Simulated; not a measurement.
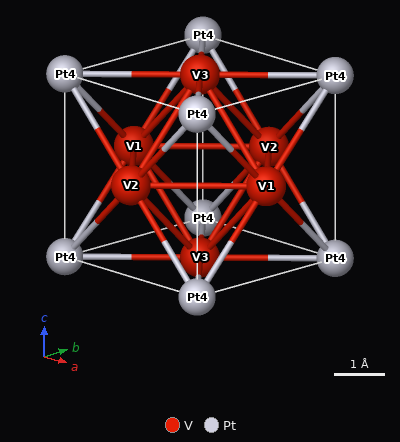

**Figure 1.** The input geometry of the first run (ball-and-stick view of the cell of the calculation, seen at an oblique angle; atoms are numbered from 1 in the order of the input).

# What a change does: single-point calculation on V$_{3}$Pt

System: V$_{3}$Pt (Pm-3m, 4 atoms in the cell).
Method of the first run: DFT PBE, scalar-relativistic, plane waves, PAW, no spin polarisation.

The structure derives from an entry of the Crystallography Open Database. Text and figures count atoms from 1; the logs count them from 0 in places.

## The input, the first run
```yaml
crystal:
  lattice:
    - [3.8679647831, 0.0, 0.0]
    - [0.0, 3.8679647831, 0.0]
    - [0.0, 0.0, 3.8679647831]
  atoms:
    - { symbol: V, position: [0.0, 0.5, 0.5] }
    - { symbol: V, position: [0.5, 0.0, 0.5] }
    - { symbol: V, position: [0.5, 0.5, 0.0] }
    - { symbol: Pt, position: [0.0, 0.0, 0.0] }
basis:
  ecutwfc: 420
kpoints:
  mp_grid: { grid: [12, 12, 12] }
hamiltonian:
  xc: pbe
scf:
  occupations: { method: gaussian, width: 0.1 }
output:
  forces: true
  stress: true
  eigenvalues: true
```

Launched with:
```bash
dft run input.yaml --threads 1 --pin off --max-ram 2560MiB --backend cpu --events-out ev --progress --plain --runs-dir out
```

Hardware: 1 thread of an Arm (aarch64) CPU, shared host.

## Output, shortened to warnings, some set-up lines, iterations and results (the first run)
```
Basis set: ecut = 420 eV, 1141 PW (Γ), exchange–correlation on 54×54×54 points (8 copies of the dense FFT grid, shifted against one another)
Symmetry: 48 space group operations
k-points: 84 of 1728
Initial density: superposition of atomic densities (neutral atoms: chi_scale 0, normalization atom), corrected by the library's trained network
[...]
SCF iter   1: F=—  HF=-21261.207368 eV  |F-HF|=—  |Δ(HF+E_count)|=         —  Δρ=5.91e-3  dr2=1.47e-2  ethr=1.77e-3  ⟨swp⟩=3.7  Hψ=9043  notcnv=0
SCF iter   2: F=—  HF=-21261.204998 eV  |F-HF|=—  |Δ(HF+E_count)|=   2.37e-3  Δρ=2.49e-3  dr2=3.71e-3  ethr=2.57e-5  ⟨swp⟩=1.9  Hψ=4116  notcnv=0
SCF iter   3: F=—  HF=-21261.204163 eV  |F-HF|=—  |Δ(HF+E_count)|=   8.36e-4  Δρ=7.19e-4  dr2=4.59e-4  ethr=6.51e-6  ⟨swp⟩=1.8  Hψ=3589  notcnv=0
SCF iter   4: F=—  HF=-21261.204044 eV  |F-HF|=—  |Δ(HF+E_count)|=   1.18e-4  Δρ=2.03e-4  dr2=3.24e-5  ethr=8.06e-7  ⟨swp⟩=2.0  Hψ=3491  notcnv=0
SCF iter   5: F=—  HF=-21261.203986 eV  |F-HF|=—  |Δ(HF+E_count)|=   5.80e-5  Δρ=5.35e-5  dr2=1.08e-6  ethr=5.69e-8  ⟨swp⟩=2.0  Hψ=3817  notcnv=0
SCF iter   6: F=-21261.203986 eV  HF=-21261.203986 eV  |F-HF|=2.79e-8  |Δ(HF+E_count)|=   1.54e-7  Δρ=1.17e-5  dr2=6.54e-8  ethr=1.75e-10  ⟨swp⟩=6.3  Hψ=11054  notcnv=0
SCF 1 converged in 6 iterations: F = -21261.203986 eV  dr2 = 6.54e-8
SCF converged after 6 iterations
Free energy (F): -21261.203986 eV
Harris-Foulkes:  -21261.203986 eV  (|F-HF|=2.79e-8)
Internal energy: -21261.167996 eV  (E = F + TS)
E sigma→0 (E₀):  -21261.185991 eV
Entropy (-TS):   -0.035990 eV (-8.998 meV/atom)
Fermi energy:    17.827772 eV
--- Per-component energies (eV) ---
  E_band       = -635.610486
  E_kinetic    = 1641.109533
  E_local      = -4357.098210  (includes V_loc(G=0)·N_el)
  E_nonlocal   = 58.799580
  E_hartree    = 1849.516244
  E_xc         = -652.963466
  E_vxc        = -798.679170  (∫ρ·V_xc dr)
  E_paw        = -12789.890369  (= ΣΔE_a)
  E_vpaw       = -878.770500  (= ΣTr[D̂ρ^β])
  E_aug_tail   = 0.000988  (compensation charges beyond the density's cutoff)
  E_ewald      = -7010.642297
  E_smearing   = -0.035990  (= −TS)
  E_closure    = -0.000000  (closes the sum)
  Σ components = -21261.203986   (vs F -21261.203986, Δ=0.00e0)
--- Forces (eV/Å), atoms counted from 1 ---
  atom   1  V      0.00000000    -0.00000000     0.00000000
  atom   2  V      0.00000000    -0.00000000     0.00000000
  atom   3  V      0.00000000    -0.00000000     0.00000000
  atom   4  Pt     0.00000000    -0.00000000     0.00000000
  max |Σ_I F_I| component: 9.57e-29 eV/Å
--- Stress (GPa, compression-positive) ---
       -5.845754       0.000000       0.000000
        0.000000      -5.845754       0.000000
       -0.000000       0.000000      -5.845754
  P = ⅓ Tr σ = -5.8458 GPa (-58.458 kbar)
```

For the second run the input was changed thus:
```diff
-  mp_grid: { grid: [12, 12, 12] }
+  mp_grid: { grid: [12, 11, 13] }
+  max_iter: 80
```

Predict how the results change.

The free energy of the second run is 0.03 meV per atom higher, which comes mainly from the change of mesh; a solver setting shouldn't move a converged energy. The number of SCF iterations is the same. The irreducible k-points go from 84 to 294.

## Output, shortened to warnings, some set-up lines, iterations and results (the second run)
```
Warning: crystal.symmetry: narrowed to the stabiliser of the k-point mesh — unitary ops 48 → 8; excluded 40 operations that carry a point of the 12×11×13 mesh (shift [0, 0, 0]) off the mesh (the run samples exactly the mesh kpoints.mp_grid names, as under crystal.symmetry.detect: false, and its converged state has the mesh's symmetry, not the crystal's; ε∞, the Born charges and the force …
Basis set: ecut = 420 eV, 1141 PW (Γ), exchange–correlation on 54×54×54 points (8 copies of the dense FFT grid, shifted against one another)
Symmetry: 8 space group operations
k-points: 294 of 1716
Initial density: superposition of atomic densities (neutral atoms: chi_scale 0, normalization atom), corrected by the library's trained network
[...]
SCF iter   1: F=—  HF=-21261.207577 eV  |F-HF|=—  |Δ(HF+E_count)|=         —  Δρ=6.00e-3  dr2=1.53e-2  ethr=1.77e-3  ⟨swp⟩=3.7  Hψ=31686  notcnv=0
SCF iter   2: F=—  HF=-21261.204996 eV  |F-HF|=—  |Δ(HF+E_count)|=   2.58e-3  Δρ=2.56e-3  dr2=4.07e-3  ethr=2.68e-5  ⟨swp⟩=1.9  Hψ=14622  notcnv=0
SCF iter   3: F=—  HF=-21261.204056 eV  |F-HF|=—  |Δ(HF+E_count)|=   9.40e-4  Δρ=7.32e-4  dr2=4.93e-4  ethr=7.14e-6  ⟨swp⟩=1.8  Hψ=12142  notcnv=0
SCF iter   4: F=—  HF=-21261.203933 eV  |F-HF|=—  |Δ(HF+E_count)|=   1.23e-4  Δρ=2.09e-4  dr2=3.43e-5  ethr=8.65e-7  ⟨swp⟩=2.0  Hψ=12260  notcnv=0
SCF iter   5: F=—  HF=-21261.203861 eV  |F-HF|=—  |Δ(HF+E_count)|=   7.20e-5  Δρ=5.48e-5  dr2=1.12e-6  ethr=6.01e-8  ⟨swp⟩=2.0  Hψ=13351  notcnv=0
SCF iter   6: F=-21261.203861 eV  HF=-21261.203861 eV  |F-HF|=2.93e-8  |Δ(HF+E_count)|=   1.61e-7  Δρ=1.20e-5  dr2=6.98e-8  ethr=1.75e-10  ⟨swp⟩=4.9  Hψ=36927  notcnv=0
SCF 1 converged in 6 iterations: F = -21261.203861 eV  dr2 = 6.98e-8
SCF converged after 6 iterations
Free energy (F): -21261.203861 eV
Harris-Foulkes:  -21261.203861 eV  (|F-HF|=2.93e-8)
Internal energy: -21261.168676 eV  (E = F + TS)
E sigma→0 (E₀):  -21261.186269 eV
Entropy (-TS):   -0.035185 eV (-8.796 meV/atom)
Fermi energy:    17.823056 eV
--- Per-component energies (eV) ---
  E_band       = -635.536143
  E_kinetic    = 1641.129693
  E_local      = -4357.219288  (includes V_loc(G=0)·N_el)
  E_nonlocal   = 58.830357
  E_hartree    = 1849.603735
  E_xc         = -652.962079
  E_vxc        = -798.677461  (∫ρ·V_xc dr)
  E_paw        = -12789.909786  (= ΣΔE_a)
  E_vpaw       = -878.803691  (= ΣTr[D̂ρ^β])
  E_aug_tail   = 0.000989  (compensation charges beyond the density's cutoff)
  E_ewald      = -7010.642297
  E_smearing   = -0.035185  (= −TS)
  E_closure    = 0.000000  (closes the sum)
  Σ components = -21261.203861   (vs F -21261.203861, Δ=0.00e0)
--- Forces (eV/Å), atoms counted from 1 ---
  atom   1  V      0.00000000     0.00000000     0.00000000
  atom   2  V     -0.00000000     0.00000000     0.00000000
  atom   3  V      0.00000000     0.00000000     0.00000000
  atom   4  Pt    -0.00000000     0.00000000     0.00000000
  max |Σ_I F_I| component: 0.00e0 eV/Å
--- Stress (GPa, compression-positive) ---
       -5.912965       0.000000       0.000000
        0.000000      -5.899406       0.000000
        0.000000       0.000000      -5.779046
  P = ⅓ Tr σ = -5.8638 GPa (-58.638 kbar)
```

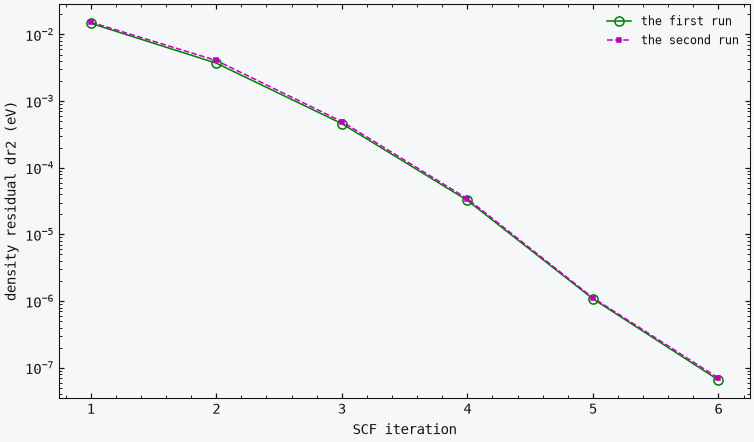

**Figure 2.** Convergence of the two runs: density residual dr2 against the SCF iteration. The first run takes 6 iterations in all, and the second run takes 6.

## The two runs side by side

| quantity | the first run | the second run |
| --- | --- | --- |
| outcome | converged | converged |
| free energy per atom (eV) | −5315.3010 | −5315.3010 |
| energy per atom, smearing taken to zero (eV) | −5315.2965 | −5315.2966 |
| gap on the mesh (eV) | 0.00 | 0.00 |
| pressure (GPa) | −5.85 | −5.86 |
| largest force (eV/Å) | 0.000 | 0.000 |
| SCF iterations | 6 | 6 |
| irreducible k-points | 84 | 294 |
| plane waves at Γ | 1141 | 1141 |
| wall time (shared host) | 8.3 s | 29 s |

For the first run: The run has no spin polarisation, so a magnetic state may lie lower. Spin–orbit coupling is left out, which matters for Pt. The cell is under a tension of 5.8 GPa at this level, so it is not at its volume of zero pressure. For the second run: This input holds a deliberate fault: a mesh that breaks the symmetry (`kpoints.mp_grid.grid`). It hardly changed the energy here: the run converged to that of the sound run within 1 meV per atom. Warnings: the k-point mesh lowers the symmetry that the run can use.
